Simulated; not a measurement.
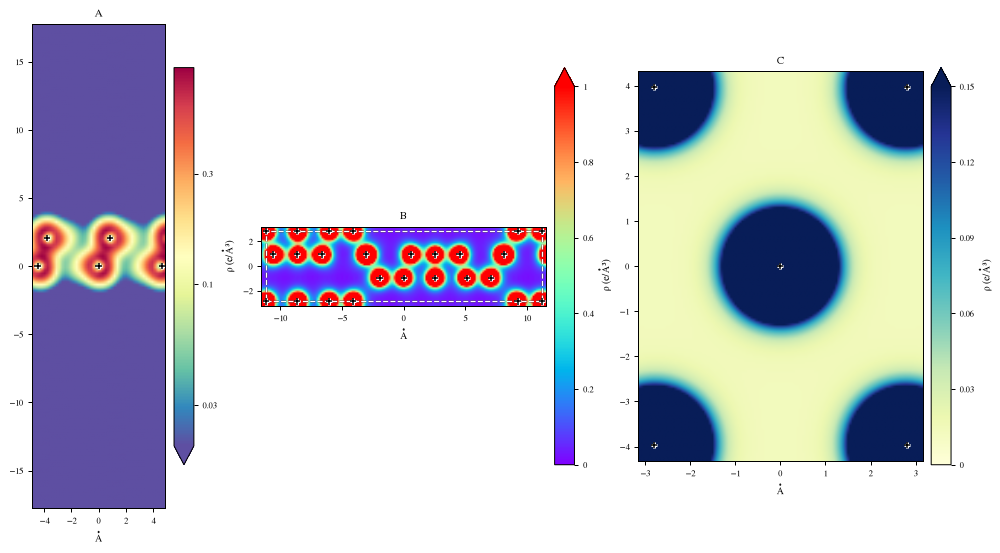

The valence pseudo-density of 3 systems, each on a plane through atoms (crosses mark nuclei in the plane).

Level of theory: DFT PBEsol, scalar-relativistic, plane waves, PAW.

System 1: Rb, the (011̄) plane of the conventional cell. Space group Im-3m; computed without spin polarisation.

System 2: Zn2InGaO5, the (110) plane of the conventional cell. Space group P6₃/mmc; a cell that goes back to a database of computed crystals (as listed there, or changed since), not necessarily the ambient phase.

```
Zn In Ga O
1.0
     3.30258    0.00000    0.00000
    -1.65129    2.86012    0.00000
     0.00000    0.00000   22.35807
Zn In Ga O
4 2 2 10
Cartesian
  0.0000 1.9068 14.2115
  0.0000 1.9068 19.3256
  1.6513 0.9534 3.0324
  1.6513 0.9534 8.1466
  0.0000 0.0000 11.1790
  0.0000 0.0000 0.0000
  0.0000 0.0000 16.7686
  0.0000 0.0000 5.5895
  0.0000 1.9068 12.2571
  0.0000 0.0000 14.8017
  0.0000 1.9068 16.7686
  0.0000 0.0000 18.7354
  0.0000 1.9068 21.2800
  1.6513 0.9534 1.0781
  0.0000 0.0000 3.6227
  1.6513 0.9534 5.5895
  0.0000 0.0000 7.5564
  1.6513 0.9534 10.1009
```

System 3: P, the (010) plane of the conventional cell. Space group P2/m; a cell that goes back to a database of computed crystals (as listed there, or changed since), not necessarily the ambient phase; not relaxed (largest force 0.5 eV/Å).

```cif
data_structure
_symmetry_space_group_name_H-M 'P 1'
_symmetry_Int_Tables_number 1
_cell_length_a 9.1155
_cell_length_b 3.2837
_cell_length_c 35.1246
_cell_angle_alpha 90.000
_cell_angle_beta 97.209
_cell_angle_gamma 90.000
_cell_volume 1043.07
loop_
_atom_site_label
_atom_site_type_symbol
_atom_site_fract_x
_atom_site_fract_y
_atom_site_fract_z
_atom_site_occupancy
P1 P 0.93856 0.00000 0.97028 1
P2 P 0.44657 0.00000 0.96999 1
P3 P 0.55343 0.00000 0.03001 1
P4 P 0.06144 0.00000 0.02972 1
P5 P 0.71381 0.50000 0.02992 1
P6 P 0.22182 0.50000 0.02963 1
P7 P 0.77818 0.50000 0.97037 1
P8 P 0.28619 0.50000 0.97008 1
```

### Match each panel to its system.

Panel A is system 3, P: the plane holds P. P–P (2.21 Å): the density is about 0.78 e/Å³ at the midpoint. Panel B is system 2, Zn2InGaO5: the plane holds Zn, In, Ga and O. Ga–O (1.91 Å): ρ is about 0.72 e/Å³ halfway. Panel C is system 1, Rb: the plane holds Rb. Rb–Rb (4.86 Å): the density is about 0.01 e/Å³ at the midpoint.

Wall-clock times: PBEsol single point (2 runs), 5 to 18 s each on 1 to 2 threads; PBEsol cell relaxation (18 atoms), 2.5 min on 4 threads. They ran on Arm Neoverse V1. Launch command of the longest: `dft run input.yaml --threads 4 --pin off --max-ram 10240MiB --backend cpu --events-out ev --progress --plain --runs-dir out`. The times give a sense of scale, and aren't a controlled comparison. The hosts were shared, and the program was a development build.
